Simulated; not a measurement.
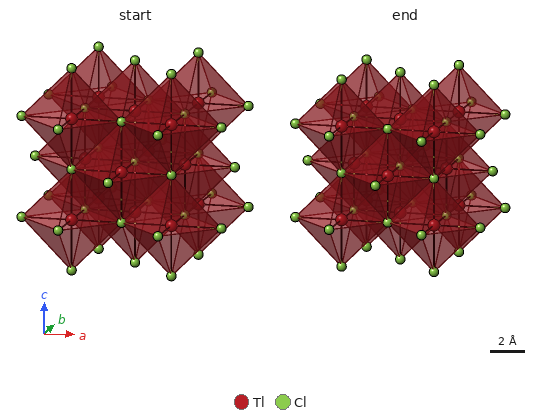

The structure of solid TlCl (set up in Fm-3m) before (left) and after (right) a relaxation, at one scale.

A polyhedral model of the conventional cell (4 times the calculation's cell), seen slightly off an axis. Lengths and directions refer to the drawn axes.

Case: relaxed at 12 GPa.

These are results of an electronic-structure code, DFT LDA, scalar-relativistic, plane waves, PAW, not measurements. Settings: plane-wave cutoff 420 eV; k-point mesh 8 × 8 × 8; occupations fixed; target pressure 12 GPa; no spin polarisation; cell and atoms relaxed; force threshold 0.001 eV/Å; at most 60 steps.

> What changed between the two?

No atom moves by more than 0.005 Å relative to the cell. The volume changes by −20.7 %, with a = b = c 6.197 → 5.735 Å (−7.5 %). Near-neighbour distances that change, for instance: Cl–Tl 3.098 → 2.868 Å. The space group stays Fm-3m (No. 225). After 5 accepted moves (7 points after the start) the energy has risen by 184 meV per atom. With the target pressure of 12 GPa, the enthalpy E + pV changes by −278 meV per atom. All forces vanish by symmetry, so only the cell relaxes. Pressure: 0.00 GPa at the start and 12.00 GPa at the end. The SCF was repeated twice at an unchanged geometry on a basis and grid sized afresh for the cell, which shifted the energy by 0.5 meV per atom at most.

Run time: the LDA cell relaxation behind this (2 atoms in its input) took 7.1 s of wall time on one thread (processor not recorded). The program was a development build.
